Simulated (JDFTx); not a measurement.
# Sr: 7 runs along one coordinate

System: Sr (Im-3m, 1 atom in the cell).
Method: Kohn-Sham DFT of a periodic cell, PBE, PseudoDojo-SR-PBE-0.5-standard, no spin polarisation (JDFTx 1.7.0 (patched build)).

The 7 runs differ only in the geometry, by an even scaling of the cell at fixed fractional positions. The structure derives from an entry of the Crystallography Open Database.

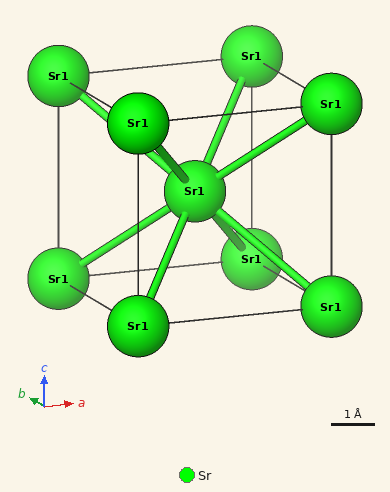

Figure 1. The structure of run 4 (ball-and-stick view of the cell 2 times as large as that of the calculation, set on its symmetry axes, seen slightly off an axis; atoms are numbered from 1 in the order of the input).

## Input of run 4
```
lattice \
   -4.6014831135     4.6014831135     4.6014831135 \
    4.6014831135    -4.6014831135     4.6014831135 \
    4.6014831135     4.6014831135    -4.6014831135
coords-type Lattice
ion Sr     0.0000000000     0.0000000000     0.0000000000 1

ion-species pseudo/Sr.upf
elec-cutoff 34
elec-ex-corr gga-PBE
kpoint-folding 8 8 8
elec-smearing Fermi 0.0018374661
elec-n-bands 10
electronic-SCF nIterations 100 energyDiffThreshold 1e-08
electronic-minimize nIterations 30 energyDiffThreshold 1e-7
forces-output-coords Cartesian

dump-name run.$VAR
dump End Ecomponents EigStats BandEigs Kpoints Forces Stress
```

Command:
```bash
jdftx -c 1 -i Sr.in -o Sr.out
```

Run 6 differs from it as follows:
```diff
-   -4.6014831135     4.6014831135     4.6014831135 \
-    4.6014831135    -4.6014831135     4.6014831135 \
-    4.6014831135     4.6014831135    -4.6014831135
+   -4.6620358879     4.6620358879     4.6620358879 \
+    4.6620358879    -4.6620358879     4.6620358879 \
+    4.6620358879     4.6620358879    -4.6620358879
```

## Results, with one run withheld

```tsv
run	volume per atom (Å³)	free energy per atom, from the lowest run given (meV)	pressure (GPa)
1	54.286	0.00	−0.07
2	55.441	1.32	−0.31
3	56.596	4.26	−0.51
4	57.751	8.63	−0.70
5	58.906	14.29	−0.87
6	60.061	?	?
7	61.216	28.97	−1.17
```

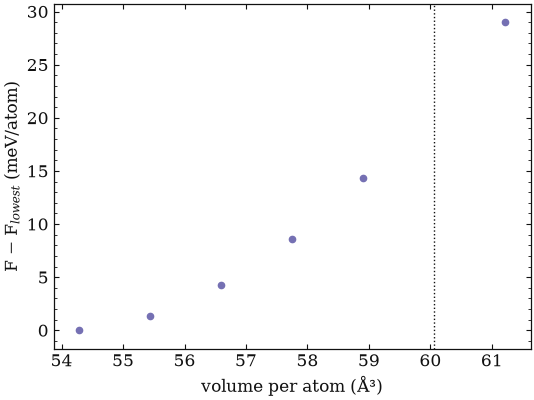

Figure 2. Free energy per atom of the runs given; the dotted line marks run 6.

Estimate the energy of run 6 from the others.

A cubic polynomial in V^(−2/3) (the Birch–Murnaghan form), fitted to the 6 runs given, misses them by under 0.01 meV per atom. With x = V^(−2/3) − 0.06729 Å⁻², it reads F = 6.7186 − 4991.7 x + 9.1622e+05 x² + 1.0014e+06 x³ (meV per atom). At run 6 it gives 21.11 meV per atom, and the run itself gives 21.11. The slope of the fit gives a pressure −dF/dV of −1.02 GPa there, and the run prints −1.03 GPa. The fit has no minimum inside this range.

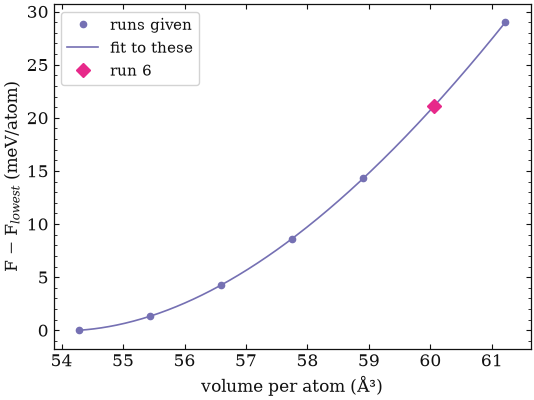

Figure 3. The fit and the withheld run.

## Some lines of the output (run 6)
```
[...]
unit cell volume = 405.31
     Etot =      -30.9612779984697895
        F =      -30.9616801063157681
	HOMO-LUMO gap: +0.001270
	Optical gap  : +0.002625 at state 27 ( [ +0.375000 +0.500000 +0.500000 ] spin 0 )
```

Run times: 7 timed runs behind this (PBE equation of state) took 54 to 58 s of wall time each (median 56 s), on one thread of Arm Neoverse V1. The hosts were shared, so the times are rough.
